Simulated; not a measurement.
Input

```
crystal:
  lattice:
    - [0.0, 5.3728, 5.3728]
    - [5.3728, 0.0, 5.3728]
    - [5.3728, 5.3728, 0.0]
  atoms:
    - { symbol: K, position: [0.25, 0.25, 0.25] }
    - { symbol: K, position: [0.75, 0.75, 0.75] }
    - { symbol: Te, position: [0.0, 0.0, 0.0] }
    - { symbol: Br, position: [0.7532, 0.2468, 0.2468] }
    - { symbol: Br, position: [0.2468, 0.7532, 0.2468] }
    - { symbol: Br, position: [0.2468, 0.7532, 0.7532] }
    - { symbol: Br, position: [0.7532, 0.2468, 0.7532] }
    - { symbol: Br, position: [0.2468, 0.2468, 0.7532] }
    - { symbol: Br, position: [0.7532, 0.7532, 0.2468] }
basis:
  ecutwfc: 420
  fft_grid_basis: typed
kpoints:
  mp_grid: { grid: [6, 6, 6] }
hamiltonian:
  xc: pbe
  pseudopotentials: { kind: paw }
scf:
  occupations: { method: gaussian, width: 0.05 }
output:
  forces: true
  stress: true
  eigenvalues: true
  bader: true
  write_density: true
  volumetric_format: npy
  elf: true
```

Run with:

```sh
dft run input.yaml --threads 1 --pin off --max-ram 3072MiB --backend cpu --events-out ev --progress --plain --runs-dir out
```

The picture shows the conventional cell (a = 10.75 Å, b = 10.75 Å, c = 10.75 Å, α = 90.00°, β = 90.00°, γ = 90.00°).

Space group Fm-3m; not relaxed (largest force 0.7 eV/Å); the calculation finds a residual pressure of about 2 GPa at this fixed cell.

All numbers below come from DFT PBE, scalar-relativistic, plane waves, PAW.

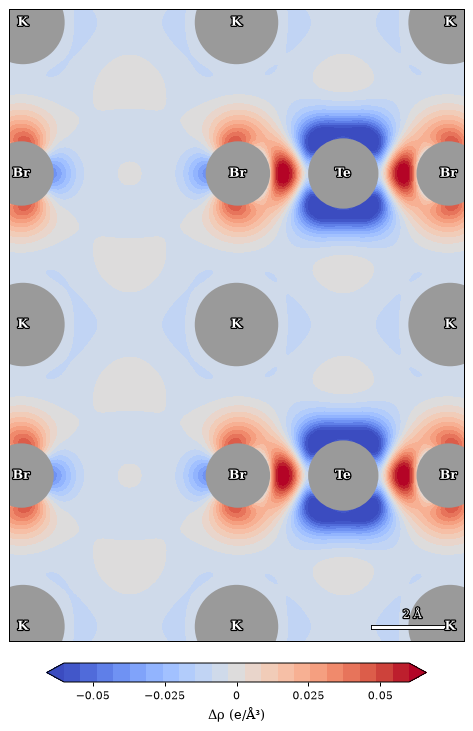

K2TeBr6. Bonding charge density, ρ(crystal) − Σ ρ(neutral atoms): a map on the (011) plane of the conventional cell, with grey discs over the atomic cores. Cores are masked to 1.0 Å (K), 0.9 Å (Te) and 0.8 Å (Br).

Core electrons are frozen (PAW), so the fields are smoothed inside the atomic spheres.

Read the map: where is density gained and where lost?

Br–Te (2.65 Å): Δρ is +0.06 e/Å³ at the midpoint.
- Over the whole cell, outside the masked cores, the largest gain, 0.07 e/Å³, lies 1.2 Å from a bromine nucleus and 1.5 Å from a tellurium one, and the largest loss, 0.08 e/Å³, lies 1.1 Å from a tellurium nucleus.
- The rearranged charge, half the integral of |Δρ|, is about 0.17 e an atom.
- Bader charges: K +0.89, Te +1.41 and Br −0.53 e.

Run time: the run behind this (9 atoms in its input) took 70 s on one thread of Arm Neoverse V1, with a peak memory of 0.57 GiB. The host was shared with other jobs. The program was a development build.
